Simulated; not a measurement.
## Two runs on SiC

System: SiC (F-43m, 2 atoms in the cell).
Method of run 1: DFT, PBEsol, plane waves, PAW, no spin polarisation.

The structure derives from a Materials Project entry. Text and figures count atoms from 1; the logs count them from 0 in places.

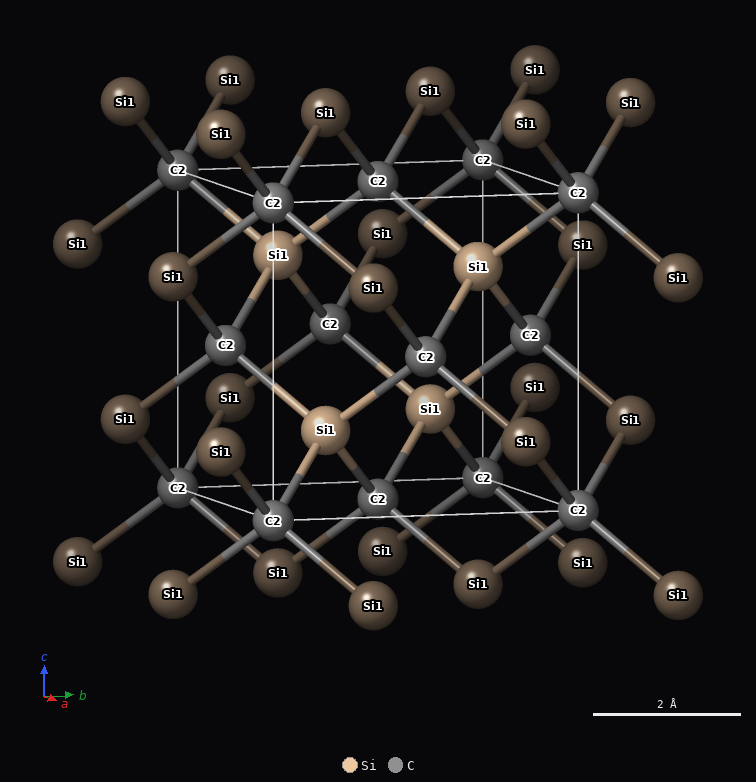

**Figure 1.** The input geometry (ball-and-stick view of the cell 4 times as large as that of the calculation, set on its symmetry axes, seen slightly off an axis; neighbours outside the cell are drawn fainter; atoms are numbered from 1 in the order of the input). An atom can appear more than once, as a periodic image. Near neighbours in the periodic cell (some may lie outside the picture): Si has 4 C at 1.89 Å; C has 4 Si at 1.89 Å.

### The input, run 1
```yaml
crystal:
  lattice:
    - [0.0, 2.1783973796, 2.1783973796]
    - [2.1783973796, 0.0, 2.1783973796]
    - [2.1783973796, 2.1783973796, 0.0]
  atoms:
    - { symbol: Si, position: [0.25, 0.25, 0.25] }
    - { symbol: C, position: [0.0, 0.0, 0.0] }
basis:
  ecutwfc: 420
kpoints:
  mp_grid: { grid: [10, 10, 10] }
hamiltonian:
  xc: pbesol
scf:
  occupations: { method: gaussian, width: 0.02 }
  convergence: { dr2_threshold: 1.0e-09 }
output:
  forces: true
  eigenvalues: true
  stress: true
```

Launched with:
```bash
dft run input.yaml --threads 8 --pin off --max-ram 16384MiB --backend cpu --events-out ev --progress --plain --runs-dir out
```

Hardware: 8 threads of Arm Neoverse N1, 24 GiB of memory available, shared host.

### Output, shortened to warnings, some set-up lines, iterations and results (run 1)
```
Warning: output.stress: scf.convergence.dr2_threshold = 1e-9 eV is looser than the 2e-10 eV advised for a printed stress (1e-10 eV for each atom of the cell: 2). What an SCF threshold leaves in a stress goes as its square root, and in the free energy as the threshold itself, and one threshold admits the most on a small cell: of the crystals measured, under no hybrid functional and no lock of the …
Basis set: ecut = 420 eV, 411 PW (Γ), exchange–correlation on 48×48×48 points (8 copies of the dense FFT grid, shifted against one another)
Symmetry: 24 space group operations
k-points: 47 of 1000 (time reversal used)
Initial density: superposition of atomic densities (neutral atoms: chi_scale 0, normalization atom), corrected by the library's trained network
[...]
SCF iter   1: F=—  HF=-868.710897 eV  |F-HF|=—  |Δ(HF+E_count)|=         —  Δρ=8.21e-3  dr2=1.68e-2  ethr=1.77e-3  ⟨swp⟩=6.1  Hψ=3152  notcnv=0
SCF iter   2: F=—  HF=-868.706328 eV  |F-HF|=—  |Δ(HF+E_count)|=   4.57e-3  Δρ=2.38e-3  dr2=9.63e-4  ethr=2.10e-4  ⟨swp⟩=2.6  Hψ=1014  notcnv=0
SCF iter   3: F=—  HF=-868.706063 eV  |F-HF|=—  |Δ(HF+E_count)|=   2.65e-4  Δρ=7.35e-4  dr2=7.10e-5  ethr=1.20e-5  ⟨swp⟩=2.5  Hψ=714  notcnv=0
SCF iter   4: F=—  HF=-868.706064 eV  |F-HF|=—  |Δ(HF+E_count)|=   1.03e-6  Δρ=1.03e-4  dr2=9.41e-7  ethr=8.88e-7  ⟨swp⟩=2.0  Hψ=563  notcnv=0
SCF iter   5: F=—  HF=-868.706064 eV  |F-HF|=—  |Δ(HF+E_count)|=   3.56e-7  Δρ=7.19e-6  dr2=8.31e-9  ethr=1.18e-8  ⟨swp⟩=2.1  Hψ=533  notcnv=0
SCF iter   6: F=-868.706064 eV  HF=-868.706064 eV  |F-HF|=1.68e-11  |Δ(HF+E_count)|=   1.72e-9  Δρ=1.89e-6  dr2=4.24e-10  ethr=1.25e-11  ⟨swp⟩=4.1  Hψ=1132  notcnv=0
SCF 1 converged in 6 iterations: F = -868.706064 eV  dr2 = 4.24e-10
SCF converged after 6 iterations
Free energy (F): -868.706064 eV
Harris-Foulkes:  -868.706064 eV  (|F-HF|=1.68e-11)
Internal energy: -868.706064 eV  (E = F + TS)
E sigma→0 (E₀):  -868.706064 eV
Fermi energy:    10.050240 eV
--- Per-component energies (eV) ---
  E_band       = 28.138170
  E_kinetic    = 135.295566
  E_local      = -103.741554  (includes V_loc(G=0)·N_el)
  E_nonlocal   = 51.991256
  E_hartree    = 31.527483
  E_xc         = -104.623813
  E_vxc        = -109.152990  (∫ρ·V_xc dr)
  E_paw        = -594.345114  (= ΣΔE_a)
  E_vpaw       = -9.308997  (= ΣTr[D̂ρ^β])
  E_aug_tail   = 0.000011  (compensation charges beyond the density's cutoff)
  E_ewald      = -284.862561
  E_core_change = 0.052661  (= ΣΔE_core)
  E_smearing   = -0.000000  (= −TS)
  E_closure    = -0.000000  (closes the sum)
  Σ components = -868.706064   (vs F -868.706064, Δ=0.00e0)
--- Forces (eV/Å), atoms counted from 1 ---
  atom   1  Si    -0.00000000     0.00000000    -0.00000000
  atom   2  C      0.00000000    -0.00000000     0.00000000
  max |Σ_I F_I| component: 3.70e-17 eV/Å
--- Stress (GPa, compression-positive) ---
        0.005593       0.000000      -0.000000
        0.000000       0.005593       0.000000
        0.000000       0.000000       0.005593
  P = ⅓ Tr σ = 0.0056 GPa (0.056 kbar)
```

For run 2 the input was changed thus:
```diff
+  xc_grid: 2
+  band_path: { path: [VBM, CBM], npoints: 2 }
-  convergence: { dr2_threshold: 1.0e-09 }
```

Predict how the results change.

The energy doesn't change within 0.01 meV per atom. The number of SCF iterations is the same.

### Output, shortened to warnings, some set-up lines, iterations and results (run 2)
```
Basis set: ecut = 420 eV, 411 PW (Γ), exchange–correlation on 48×48×48 points (8 copies of the dense FFT grid, shifted against one another)
Symmetry: 24 space group operations
k-points: 47 of 1000 (time reversal used)
Initial density: superposition of atomic densities (neutral atoms: chi_scale 0, normalization atom), corrected by the library's trained network
[...]
SCF iter   1: F=—  HF=-868.710897 eV  |F-HF|=—  |Δ(HF+E_count)|=         —  Δρ=8.21e-3  dr2=1.68e-2  ethr=1.77e-3  ⟨swp⟩=6.1  Hψ=3152  notcnv=0
SCF iter   2: F=—  HF=-868.706328 eV  |F-HF|=—  |Δ(HF+E_count)|=   4.57e-3  Δρ=2.38e-3  dr2=9.63e-4  ethr=2.10e-4  ⟨swp⟩=2.6  Hψ=1014  notcnv=0
SCF iter   3: F=—  HF=-868.706063 eV  |F-HF|=—  |Δ(HF+E_count)|=   2.65e-4  Δρ=7.35e-4  dr2=7.10e-5  ethr=1.20e-5  ⟨swp⟩=2.5  Hψ=714  notcnv=0
SCF iter   4: F=—  HF=-868.706063 eV  |F-HF|=—  |Δ(HF+E_count)|=   2.16e-8  Δρ=1.02e-4  dr2=9.41e-7  ethr=8.88e-7  ⟨swp⟩=2.0  Hψ=562  notcnv=0
SCF iter   5: F=-868.706064 eV  HF=-868.706064 eV  |F-HF|=3.59e-9  |Δ(HF+E_count)|=   6.57e-7  Δρ=7.19e-6  dr2=8.31e-9  ethr=1.18e-8  ⟨swp⟩=2.1  Hψ=537  notcnv=0
SCF iter   6: F=-868.706064 eV  HF=-868.706064 eV  |F-HF|=1.55e-11  |Δ(HF+E_count)|=   1.68e-9  Δρ=1.89e-6  dr2=4.24e-10  ethr=1.04e-10  ⟨swp⟩=1.9  Hψ=1135  notcnv=0
SCF 1 converged in 6 iterations: F = -868.706064 eV  dr2 = 4.24e-10
NSCF: frozen V_eff on 16 k-points
NSCF: frozen V_eff on 16 k-points
NSCF: frozen V_eff on 16 k-points
NSCF: frozen V_eff on 12 k-points
NSCF: frozen V_eff on 5 k-points
NSCF: frozen V_eff on 11 k-points
NSCF: frozen V_eff on 9 k-points
NSCF: frozen V_eff on 5 k-points
NSCF: frozen V_eff on 11 k-points
NSCF: frozen V_eff on 9 k-points
NSCF: frozen V_eff on 4 k-points
NSCF: frozen V_eff on 2 k-points
NSCF: frozen V_eff on 6 k-points
NSCF: frozen V_eff on 4 k-points
NSCF: frozen V_eff on 2 k-points
NSCF: frozen V_eff on 5 k-points
NSCF: frozen V_eff on 2 k-points
NSCF: frozen V_eff on 5 k-points
NSCF: frozen V_eff on 2 k-points
NSCF: frozen V_eff on 6 k-points
NSCF: frozen V_eff on 4 k-points
NSCF: frozen V_eff on 2 k-points
NSCF: frozen V_eff on 5 k-points
NSCF: frozen V_eff on 2 k-points
NSCF: frozen V_eff on 5 k-points
NSCF: frozen V_eff on 2 k-points
NSCF: frozen V_eff on 4 k-points
NSCF: frozen V_eff on 3 k-points
NSCF: frozen V_eff on 6 k-points
NSCF: frozen V_eff on 2 k-points
NSCF: frozen V_eff on 3 k-points
NSCF: frozen V_eff on 3 k-points
SCF converged after 6 iterations
Free energy (F): -868.706064 eV
Harris-Foulkes:  -868.706064 eV  (|F-HF|=1.55e-11)
Internal energy: -868.706064 eV  (E = F + TS)
E sigma→0 (E₀):  -868.706064 eV
Fermi energy:    10.050240 eV
--- Per-component energies (eV) ---
  E_band       = 28.138170
  E_kinetic    = 135.295567
  E_local      = -103.741554  (includes V_loc(G=0)·N_el)
  E_nonlocal   = 51.991256
  E_hartree    = 31.527483
  E_xc         = -104.623813
  E_vxc        = -109.152990  (∫ρ·V_xc dr)
  E_paw        = -594.345114  (= ΣΔE_a)
  E_vpaw       = -9.308997  (= ΣTr[D̂ρ^β])
  E_aug_tail   = 0.000011  (compensation charges beyond the density's cutoff)
  E_ewald      = -284.862561
  E_core_change = 0.052661  (= ΣΔE_core)
  E_smearing   = -0.000000  (= −TS)
  E_closure    = 0.000000  (closes the sum)
  Σ components = -868.706064   (vs F -868.706064, Δ=0.00e0)
--- Forces (eV/Å), atoms counted from 1 ---
  atom   1  Si    -0.00000000     0.00000000    -0.00000000
  atom   2  C      0.00000000    -0.00000000    -0.00000000
  max |Σ_I F_I| component: 1.48e-16 eV/Å
--- Stress (GPa, compression-positive) ---
        0.005593       0.000000      -0.000000
        0.000000       0.005593       0.000000
       -0.000000       0.000000       0.005593
  P = ⅓ Tr σ = 0.0056 GPa (0.056 kbar)
```

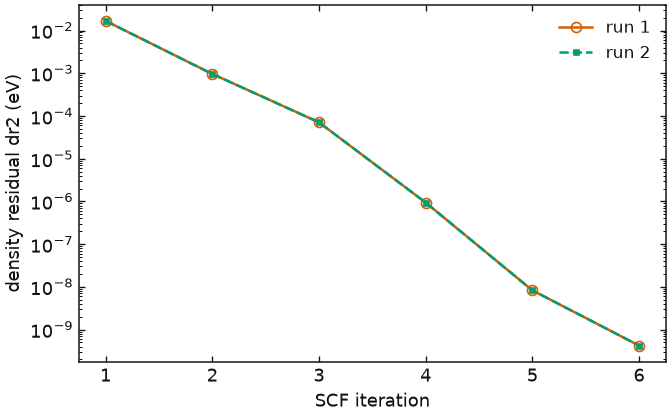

**Figure 2.** Convergence of the two runs: density residual dr2 against the SCF iteration. Run 1 takes 6 iterations in all, and run 2 takes 6.

### The two runs side by side

```csv
quantity,run 1,run 2
outcome,converged,converged
free energy per atom (eV),−434.3530,−434.3530
gap on the mesh (eV),1.24,1.24
pressure (GPa),0.01,0.01
largest force (eV/Å),0.000,0.000
SCF iterations,6,6
irreducible k-points,47,47
plane waves at Γ,411,411
wall time (shared host),0.52 s,1.6 s
```

For run 1: Warnings: the SCF threshold is looser than advised for the printed stress.
